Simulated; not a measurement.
Input structure:

```
O Ba Ti N
1.0
     3.96987    0.00000    0.00000
     0.00000    5.61424    0.00000
     0.00000    0.00000   27.11780
O Ba Ti N
9 3 3 2
Direct
  0.00000 0.75000 0.31436
  0.00000 0.25000 0.31436
  0.50000 0.50000 0.36612
  0.00000 0.25000 0.41788
  0.00000 0.75000 0.41788
  0.50000 0.00159 0.47220
  0.00000 0.76058 0.52543
  0.00000 0.24664 0.52758
  0.50000 0.50092 0.57836
  0.50000 0.00000 0.36612
  0.50000 0.49945 0.46334
  0.50000 0.00088 0.56772
  0.00000 0.50000 0.36612
  0.00000 0.99893 0.46241
  0.00000 0.50615 0.56760
  0.00000 0.58926 0.64425
  0.00000 0.61245 0.68564
```

### Say what kind of structure these coordinates give.

Formula: Ba3Ti3N2O9. In the cell are 3 Ba, 3 Ti, 2 N, 9 O, which makes 1 formula unit.

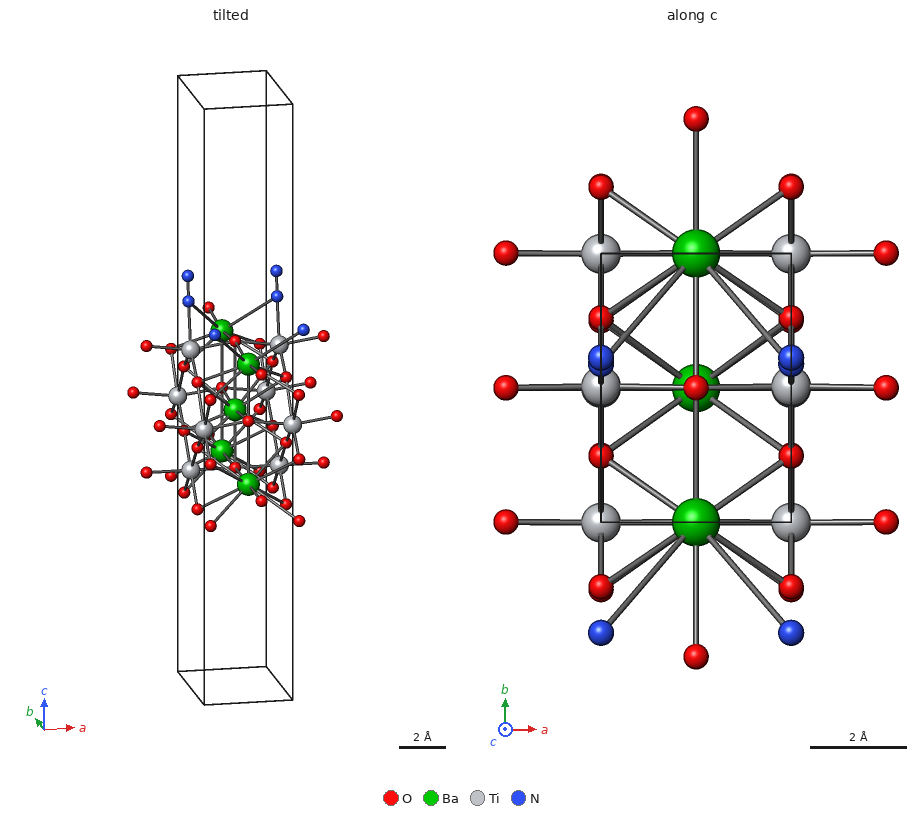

View slightly off an axis and along the c axis, drawn as a ball-and-stick model. The box is the simulation cell; atoms on or close to its faces, edges and corners are drawn wherever they repeat. Some neighbours outside the box are added.

The initial geometry was a structure based on an entry of the Crystallography Open Database, from which, or from its relaxed cell, a slab was cut and an adsorbate added. The atoms were relaxed in a fixed cell with DFT PBEsol, scalar-relativistic, plane waves, PAW, but for seven held in place.

Some atoms or directions were held in place while the rest relaxed, and force components of up to 7.8 eV/Å remain.

Cost: a run of the PBEsol relaxation behind this (17 atoms in its input) took 26 min of wall time on 2 threads of Arm Neoverse N1, with a peak memory of 1.3 GiB. Launch command: `dft run input.yaml --threads 2 --pin off --max-ram 5120MiB --backend cpu --events-out ev --progress --plain --runs-dir out`. The host was shared with other jobs. The program was a development build.
